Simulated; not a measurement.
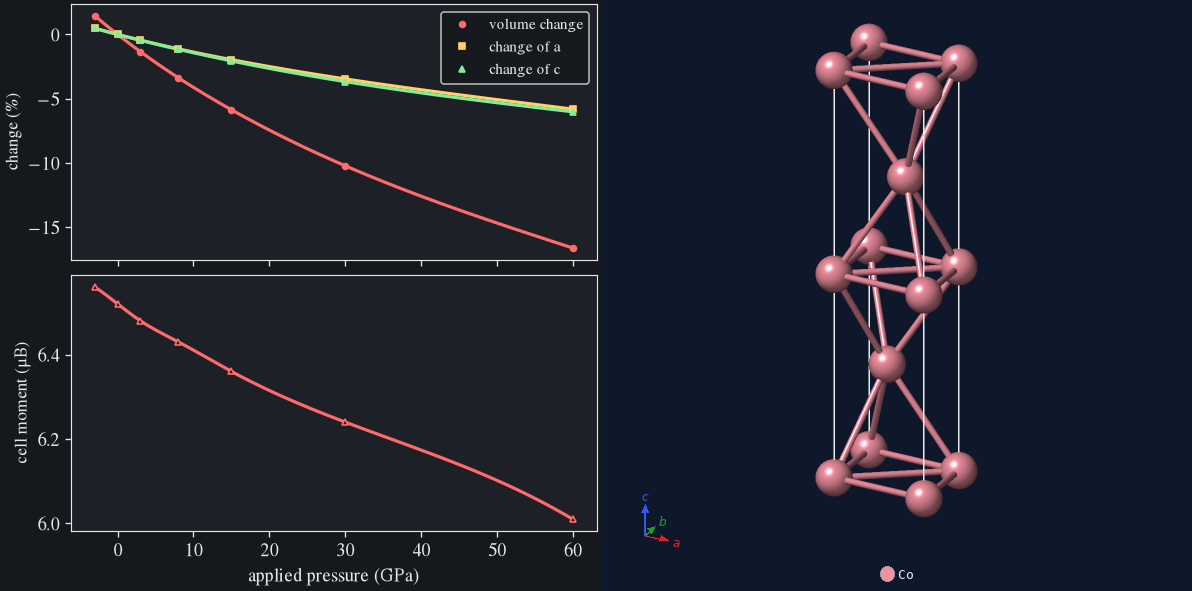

Volume change, change of a, change of c and cell moment against applied pressure for Co, space group P6_3/mmc (No. 194). The conventional cell is drawn beside the plot.

The change of b equals the change of a.

The volume change falls from 1.45 % at applied pressure −3 GPa to −16.62 % at 60 GPa. The change of a falls from 0.48 % at applied pressure −3 GPa to −5.81 % at 60 GPa. The change of c falls from 0.48 % at applied pressure −3 GPa to −6.02 % at 60 GPa. The cell moment falls from 6.56 μB at applied pressure −3 GPa to 6.01 μB at 60 GPa. The solid is metallic at every point.

Computed with an electronic-structure code: volume, enthalpy and cell of a crystal along a series of hydrostatic pressures at zero temperature, keeping its symmetry; changes are against the given cell; the k mesh follows the cell and the gap; plane waves with PAW datasets, Γ-centred k mesh. Level: PBE, collinear spin. The state reached is ferromagnetic.

| setting | value |
| --- | --- |
| wave cutoff | 420 eV |
| occupations | Gaussian |
| k mesh at zero pressure | 18×18×6 |
| smearing width at zero pressure | 0.1 eV |

Cell as given: a = 2.492 Å, b = 2.492 Å, c = 8.093 Å, α = 90.00°, β = 90.00°, γ = 120.00°; 4 atoms.

Limits of the calculation: far from the equilibrium volume.

Cost: 7 timed runs behind this (inputs of 4 atoms) needed 2.9 to 5.8 min of wall time each (median 3.5 min), on one thread of Arm Neoverse V2. Of these: PBE cell relaxation, 5.8 min. Launch command: `dft run input.yaml --threads 1 --pin off --max-ram 2560MiB --backend cpu --events-out ev --progress --plain --runs-dir out`. The hosts were shared with other jobs. The program was a development build.
